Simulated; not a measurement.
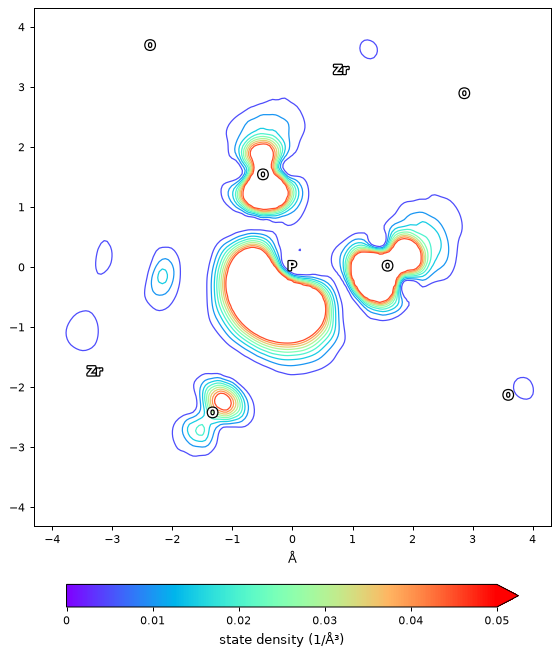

The picture shows: P on a zirconium site in ZrO2 (48-site supercell, relaxed). Density of the Kohn–Sham states between +0.49 and +0.64 eV from the Fermi level (set midway between the highest filled and lowest empty level), scaled to one electron: a map on a plane through the defect site (centre) and two of its neighbours; periodic copies of the defect may show near the edges.

Host space group Pca2_1; k mesh 2×2×2, Gaussian smearing of 0.05 eV; spin-polarised. The P atom has relaxed 0.6 Å away from where it was put; distances are from its end position. Periodic copies of the defect are only 8.9 Å apart, so its states may overlap. The defect started at one place with small seeded moments; other sites and spin states weren't tried.

Method: DFT PBE, scalar-relativistic, plane waves, PAW.

In a PAW calculation such maps are meaningful between the atoms, not at the nuclei.

Q: Describe this state.

A: The state is localised: about 85 % of it stands above the even share that like atoms far from the site hold, and about 60 % lies on the four atoms within 1.7 Å of the site, out of 48. The largest shares are on the P atom at the site (35 %), one O atom 1.6 Å from the site (10 %), two O atoms 1.6 Å from the site (15 % together) and one O atom 2.5 Å from the site (10 %).
Shares are sums over atomic cells sized by the Bader volumes.
Projected on a minimal set of atomic orbitals, a measure other than the cells, its character is O 2p (35 %), P 3s (25 %) and P 3p (25 %).
The window holds 1 spin-orbital, empty, all of one spin.
The perfect supercell's gap on this k mesh is 3.9 eV (semilocal functionals narrow gaps, and a coarse mesh can miss the band edges).

Run times: 4 timed runs behind this (inputs of 48 atoms) took 22 s to 13 min of wall time each, on 4 threads of Arm Neoverse N1. Launch command: `dft run input.yaml --threads 4 --pin off --max-ram 10240MiB --backend cpu --events-out ev --progress --plain --runs-dir out`. The hosts were shared with other jobs. The program was a development build.
